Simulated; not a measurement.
System: CaCd₂P₂, space group P-3m1, 5 atoms in the cell, relaxed with r2SCAN.

```cif
data_structure
_symmetry_space_group_name_H-M 'P-3m1'
_symmetry_Int_Tables_number 164
_cell_length_a 4.2883
_cell_length_b 4.2883
_cell_length_c 7.0413
_cell_angle_alpha 90.000
_cell_angle_beta 90.000
_cell_angle_gamma 120.000
_cell_volume 112.14
loop_
_atom_site_label
_atom_site_type_symbol
_atom_site_symmetry_multiplicity
_atom_site_Wyckoff_symbol
_atom_site_fract_x
_atom_site_fract_y
_atom_site_fract_z
_atom_site_occupancy
Ca1 Ca 1 a 0.00000 0.00000 0.00000 1
Cd1 Cd 2 d 0.33333 0.66667 0.63821 1
P1 P 2 d 0.33333 0.66667 0.24084 1
```

Method: PBE, built-in PAW set, no spin polarisation, no spin-orbit coupling, 12×12×4 k mesh, 420 eV cutoff.

What does the calculation give for the electronic structure?

There is a gap; over the k points computed it is 0.87 eV (direct to within 0.02 eV). Within the window shown, the tallest peak of the filled states lies 8.6 eV under the valence-band top, at about 21 states per eV and cell.

LDA, GGA and most meta-GGA functionals understate gaps.

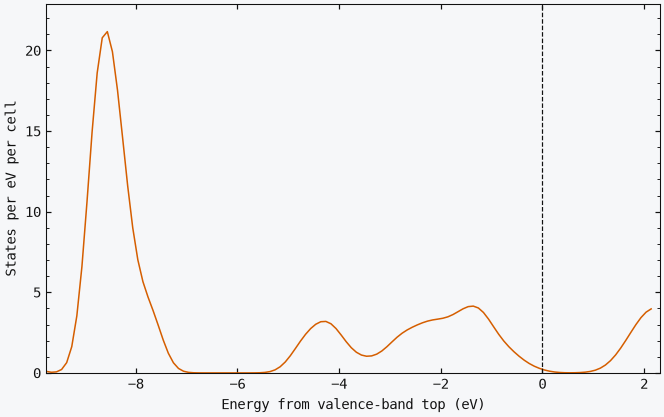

Density of states. Energies are counted from the top of the valence band. The DOS curve is built from the levels of the k mesh with Gaussians 0.55 eV wide, which also blur the band edges; ripples of that width can come from the mesh.

Run time: the PBE band structure behind this (5 atoms in its input) needed 6.9 s of wall time on 2 threads of AMD EPYC 7R13 (Zen 3). The command was `dft run input.yaml --threads 2 --pin off --max-ram 20275MiB --backend cpu --events-out ev --progress --plain --runs-dir out`. The host was shared, and the program was a development build.
